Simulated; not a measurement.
Geometry relaxation of Al (part 1 of 2)

The run: geometry relaxation of Al (4 atoms in the cell). Method and program: DFT PBE, scalar-relativistic, plane waves, PAW, PAW set soft_1, no spin polarisation.

The structure derives from a Materials Project entry. Figures and captions count atoms from 1; the log counts them from 0 in places.

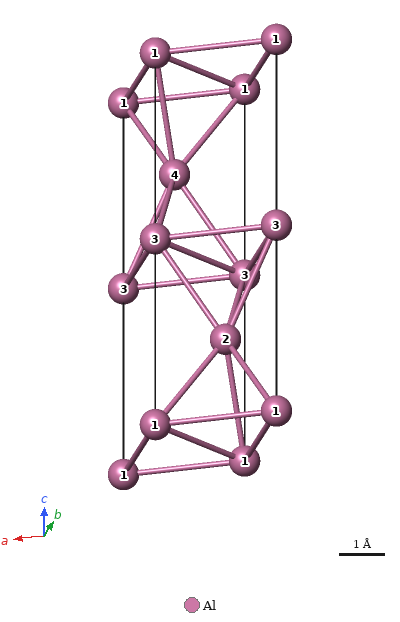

Fig. 1: The input geometry (ball-and-stick view of the cell of the calculation, seen at an oblique angle; atoms are numbered from 1 in the order of the input). Near neighbours in the crystal (not all of them lie inside the picture): Al has 12 Al at 2.82 to 2.83 Å.

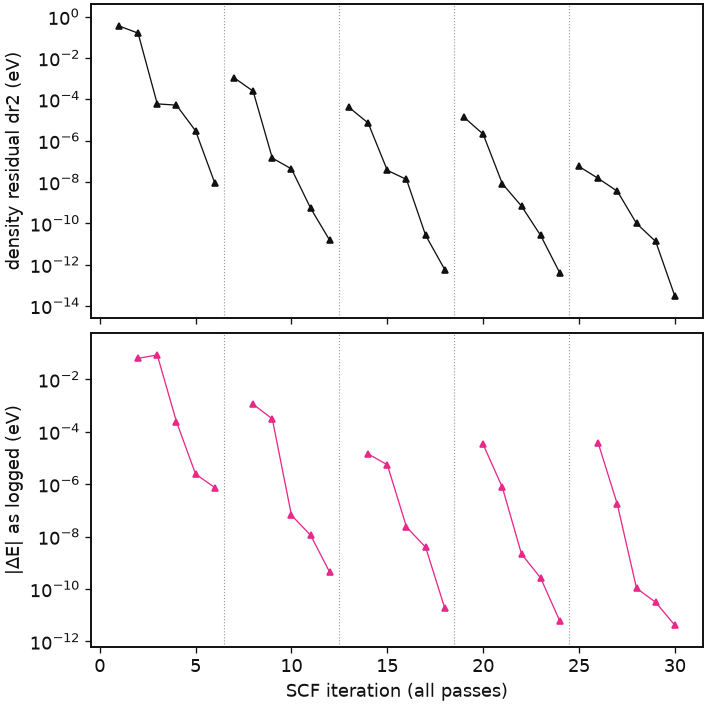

Fig. 2: Convergence of the self-consistent field: density residual dr2 and size of the energy change against the SCF iteration. The dotted lines part the SCF passes of the relaxation: geometry steps, rejected trials and re-solves on a re-selected basis. The 5 passes take 6 iterations each, 30 in all.

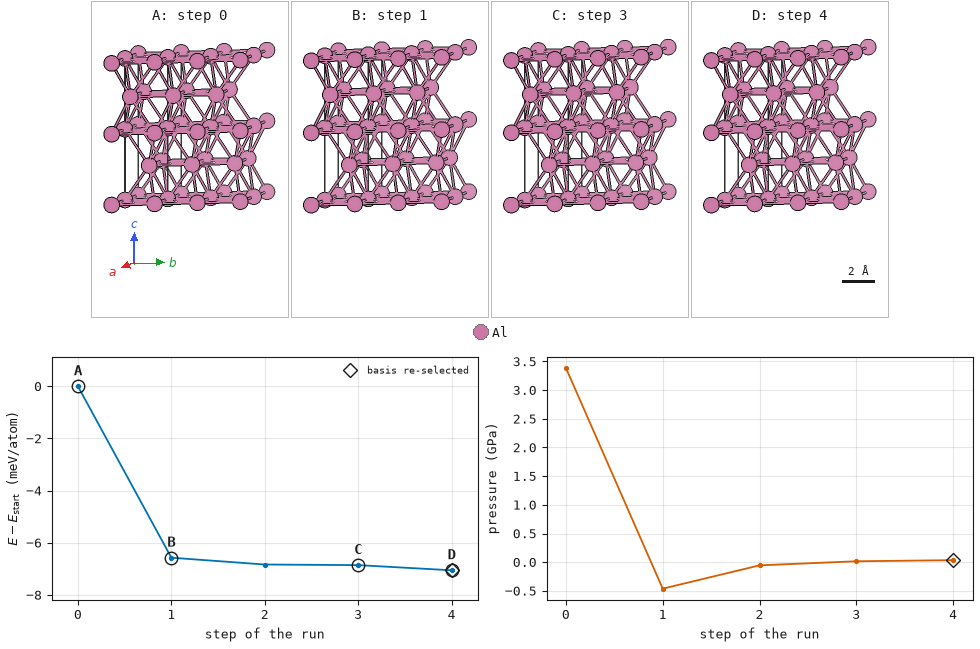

Fig. 3: Frames of the relaxation (ball-and-stick view of the cell of the calculation, repeated 2 × 3 × 1, seen slightly off an axis) above the curves, on which the letters mark them (the first geometry is step 0 here and step 1 in the log).

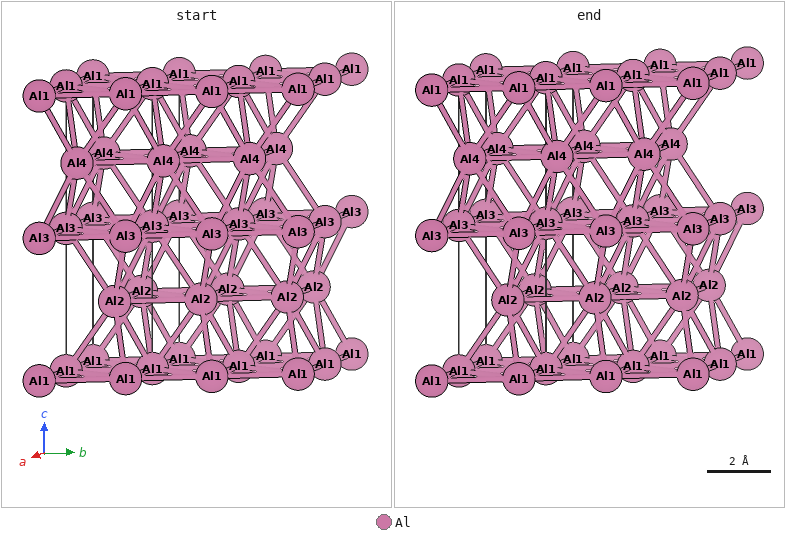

Fig. 4: Before (left) and after (right) the relaxation, at one scale (ball-and-stick view of the cell of the calculation, repeated 2 × 3 × 1, seen slightly off an axis). No atom moves by more than 0.005 Å relative to the cell. Cell: a = b 2.827 → 2.854 Å (+0.9 %), c 9.186 → 9.381 Å (+2.1 %). Volume +4.0 %. Distances before and after: Al1–Al2 2.817 → 2.866 Å, Al1–Al1 2.827 → 2.854 Å. The space group stays P6_3/mmc (No. 194). The energy falls by 6.9 meV per atom in 3 geometry steps. All forces vanish by symmetry, so only the cell relaxes. Pressure: 3.39 GPa at the start and 0.03 GPa at the end. A last SCF at the same geometry on a re-selected plane-wave basis shifts the energy by −0.2 meV per atom. (Atoms are counted from 1 in the order of the input.)

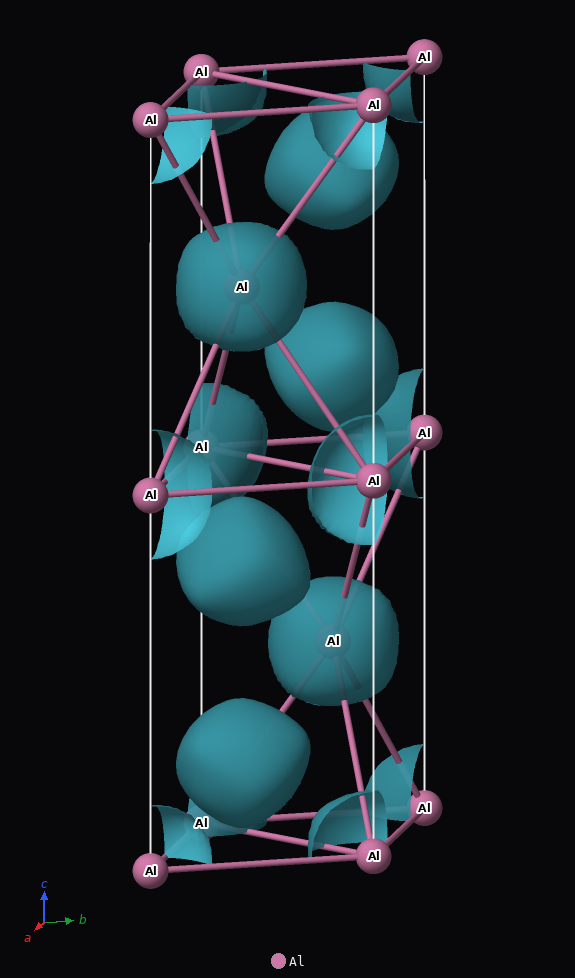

Fig. 5: Isosurface of the electron localisation function at 0.45 (cyan), seen slightly off an axis. Core shells and regions of very low density are left out. Sticks mark near contacts. The outline is the cell set on symmetry axes. Values along some short contacts: Al–Al (2.85 Å): the ELF peaks at about 0.65 between the atoms. In a PAW calculation such maps are meaningful between the atoms, not at the nuclei.

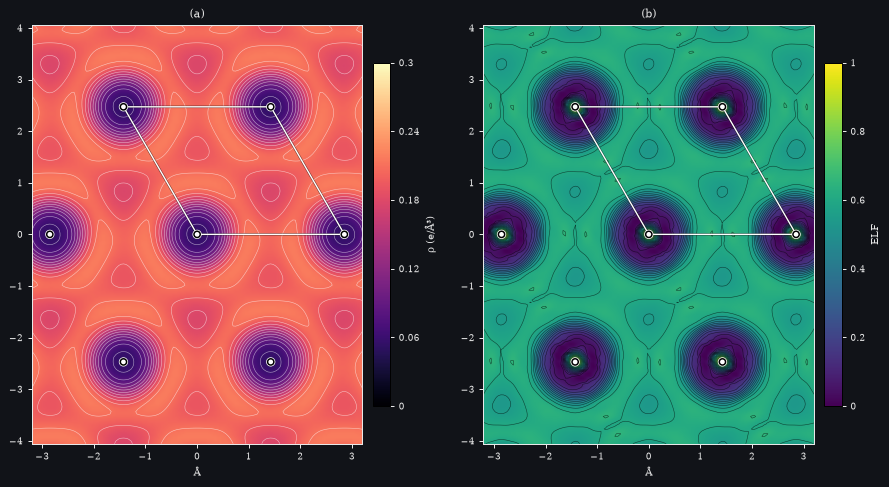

Fig. 6: (a) valence charge density (pseudo); (b) ELF on the (001) plane of the conventional cell. Circles mark the nuclei in the plane (Al). The section cuts through Al sites. Al–Al (2.85 Å): the density is about 0.2 e/Å³ at the midpoint; the ELF peaks at about 0.65 between the atoms. Away from the nuclei the density in this plane falls to 0.18 e/Å³ at its lowest.

The input that produced these results follows, with the program's output.

Input
```yaml
crystal:
  lattice:
    - [2.8270770242, 0.0, 0.0]
    - [-1.4135385121, 2.4483205214, 0.0]
    - [0.0, 0.0, 9.18599307]
  atoms:
    - { symbol: Al, position: [0.0, 0.0, 0.0] }
    - { symbol: Al, position: [0.33333333, 0.66666667, 0.25] }
    - { symbol: Al, position: [0.0, 0.0, 0.5] }
    - { symbol: Al, position: [0.66666667, 0.33333333, 0.75] }
basis:
  ecutwfc: 420
kpoints:
  mp_grid: { grid: [18, 18, 6] }
hamiltonian:
  xc: pbe
  pseudopotentials: { kind: paw, paw: { folder: soft_1 } }
scf:
  occupations: { method: gaussian, width: 0.1 }
output:
  forces: true
  stress: true
  eigenvalues: true
  write_density: true
  write_potential: true
  elf: true
  volumetric_format: npy
relax:
  adjacent_minimum: "off"
  f_tol: 0.005
  max_steps: 80
  cell: { stress_tol: 0.05 }
```

Run as:
```bash
dft run input.yaml --threads 1 --pin off --max-ram 3072MiB --backend cpu --events-out ev --progress --plain --runs-dir out
```

Output
```
Engine: dft, x86_64-unknown-linux-gnu
Pseudopotentials: kind: paw
Pseudopotential: Al, paw, valence charge 3, recommended cutoff 420 eV (normal), [file]
Functional definition: PBE
  parameter kappa = 0.804
  parameter beta = 0.06672455060314922
  exchange = pbe_x(kappa = kappa, mu = beta*pi^2/3)
  correlation = pbe_c(beta = beta)
Crystal: 4 atoms, lattice volume = 63.582 Å³
Basis set: ecut = 420 eV, 1255 PW (Γ), exchange–correlation on 40×40×128 points (8 copies of the dense FFT grid, shifted against one another)
Bands: 10, of which v1, the nominal top of the filled ones, is band 6 counted from 1 (5 counted from 0)
Symmetry: 24 space group operations
Space group: P63/mmc (ITA 194), of the structure as read, at distance tolerance 4.0e-5 Å
k-points: 148 of 1944
Non-local potential: Al, projectors of the file, l = 0: 2, l = 1: 2, l = 2: 1
PAW form: soft (Blöchl's): semilocal exchange-correlation on the pseudo side does not see the compensation charge
PAW one-centre angular grid: Al, 110 points (default); XC on 64 Gauss nodes
Initial density: superposition of atomic densities (chi_scale 0.1, normalization cell)
Initial wavefunctions: pseudopotential atomic-orbital guess
Functional: x = pbe(κ = 0.804, μ = 0.2195149727645171), c = pbe(β = 0.06672455060314922)
SCF iter   1: F=—  HF=-2150.086860 eV  |F-HF|=—  |Δ(HF+E_count)|=         —  Δρ=2.31e-2  dr2=3.59e-1  ethr=3.10e-3  ⟨swp⟩=6.9  Hψ=12036  notcnv=0
preconditioner: auto → none  [metal: Δε(μ)=0.005 eV  Ē_g=7.524 eV  σ=0.100 eV  W_gap=0.03  n_scr=6 (ndim 8)  ℏωp=16.1 eV  f_vac=0.000  D(μ)=1.57/eV (n_scr^D=6)  sad-step TF]
SCF iter   2: F=—  HF=-2150.024093 eV  |F-HF|=—  |Δ(HF+E_count)|=   6.28e-2  Δρ=1.53e-2  dr2=1.59e-1  ethr=2.99e-3  ⟨swp⟩=1.0  Hψ=2667  notcnv=0  defer=3
SCF iter   3: F=—  HF=-2149.939545 eV  |F-HF|=—  |Δ(HF+E_count)|=   8.45e-2  Δρ=3.12e-4  dr2=6.01e-5  ethr=1.32e-3  ⟨swp⟩=6.6  Hψ=16553  notcnv=0  defer=25
automatic band count: the SCF goes on with 14 bands, as 10 were too few: the levels above may hold too much charge
SCF iter   4: F=—  HF=-2149.939303 eV  |F-HF|=—  |Δ(HF+E_count)|=   2.42e-4  Δρ=1.70e-4  dr2=5.23e-5  ethr=5.01e-7  ⟨swp⟩=2.0  Hψ=4151  notcnv=0  defer=27
SCF iter   5: F=—  HF=-2149.939300 eV  |F-HF|=—  |Δ(HF+E_count)|=   2.40e-6  Δρ=5.09e-5  dr2=2.97e-6  ethr=4.36e-7  ⟨swp⟩=2.1  Hψ=2336  notcnv=0  defer=27
SCF iter   6: F=-2149.939300 eV  HF=-2149.939300 eV  |F-HF|=2.15e-9  |Δ(HF+E_count)|=   7.38e-7  Δρ=4.93e-6  dr2=8.91e-9  ethr=8.33e-10  ⟨swp⟩=8.4  Hψ=12913  notcnv=0
SCF 1 converged in 6 iterations: F = -2149.939300 eV  dr2 = 8.91e-9
  greatest PAW one-centre occupation: 0.452 electrons in one spin orbital (limit 2), on the Al atom at site 2 (counted from 0), in its partial waves of l = 0
relax step   1: F+E_penalty+E_count = -2149.93929953 eV  Δ(F+E_penalty+E_count) = +0.000e0 eV  max|allowed force component| = 6.187e-17 eV/Å  Δτ_max = 0.0000 Å  P = +3.388 GPa  Ω = 63.582 Å³  (6 SCF iters, dr2 threshold 1.00e-7 eV, accepted)
Crystal: 4 atoms, lattice volume = 66.561 Å³
Basis set: ecut = 420 eV, 1315 PW (Γ), exchange–correlation on 40×40×128 points (8 copies of the dense FFT grid, shifted against one another)
Bands: 14, of which v1, the nominal top of the filled ones, is band 6 counted from 1 (5 counted from 0)
Initial density: handed on by an earlier stage of this run
Initial wavefunctions: those handed on with the density
iter 1 solved again at ethr=9.26e-6 eV; its pass at ethr=3.10e-3 eV (dr2=1.11e-3 eV) is discarded
SCF iter   1: F=—  HF=-2149.967006 eV  |F-HF|=—  |Δ(HF+E_count)|=         —  Δρ=1.24e-3  dr2=1.12e-3  ethr=9.26e-6  ⟨swp⟩=1.3  Hψ=15505  notcnv=0
preconditioner: auto → none  [metal: Δε(μ)=0.031 eV  Ē_g=8.856 eV  σ=0.100 eV  W_gap=0.17  n_scr=6 (ndim 8)  ℏωp=15.8 eV  f_vac=0.000  D(μ)=1.49/eV (n_scr^D=4)]
SCF iter   2: F=—  HF=-2149.965894 eV  |F-HF|=—  |Δ(HF+E_count)|=   1.11e-3  Δρ=5.91e-4  dr2=2.48e-4  ethr=9.26e-6  ⟨swp⟩=1.0  Hψ=2072  notcnv=0
SCF iter   3: F=—  HF=-2149.965585 eV  |F-HF|=—  |Δ(HF+E_count)|=   3.08e-4  Δρ=1.40e-5  dr2=1.44e-7  ethr=2.06e-6  ⟨swp⟩=1.0  Hψ=2072  notcnv=0
iter 4 did not close the SCF: its close was put off for the readings that it lacked (scf_convergence_deferred on its scf_iter line)
SCF iter   4: F=-2149.965585 eV  HF=-2149.965585 eV  |F-HF|=3.52e-8  |Δ(HF+E_count)|=   6.49e-8  Δρ=3.94e-6  dr2=4.30e-8  ethr=1.20e-9  ⟨swp⟩=2.0  Hψ=2963  notcnv=0
iter 5 did not close the SCF: its close was put off for the readings that it lacked (scf_convergence_deferred on its scf_iter line)
SCF iter   5: F=-2149.965585 eV  HF=-2149.965585 eV  |F-HF|=3.19e-10  |Δ(HF+E_count)|=   1.12e-8  Δρ=1.06e-6  dr2=5.38e-10  ethr=3.58e-10  ⟨swp⟩=2.0  Hψ=2585  notcnv=0
SCF iter   6: F=-2149.965585 eV  HF=-2149.965585 eV  |F-HF|=2.09e-11  |Δ(HF+E_count)|=  4.26e-10  Δρ=2.20e-7  dr2=1.48e-11  ethr=4.48e-12  ⟨swp⟩=4.1  Hψ=7941  notcnv=0
SCF 2 converged in 6 iterations: F = -2149.965585 eV  dr2 = 1.48e-11
relax step   2: F+E_penalty+E_count = -2149.96558513 eV  Δ(F+E_penalty+E_count) = -2.629e-2 eV  max|allowed force component| = 3.643e-17 eV/Å  Δτ_max = 0.0000 Å  P = -0.462 GPa  Ω = 66.561 Å³  energy of the carried Pulay correction = -7.183e-4 eV  (6 SCF iters, dr2 threshold 4.00e-7 eV, accepted)
```

Time and hardware: a run of the PBE cell relaxation behind this (4 atoms in its input) needed 71 s of wall time on one thread of Arm Neoverse N1, with a peak memory of 0.42 GiB. The host was shared, so the time is rough. The program was a development build.
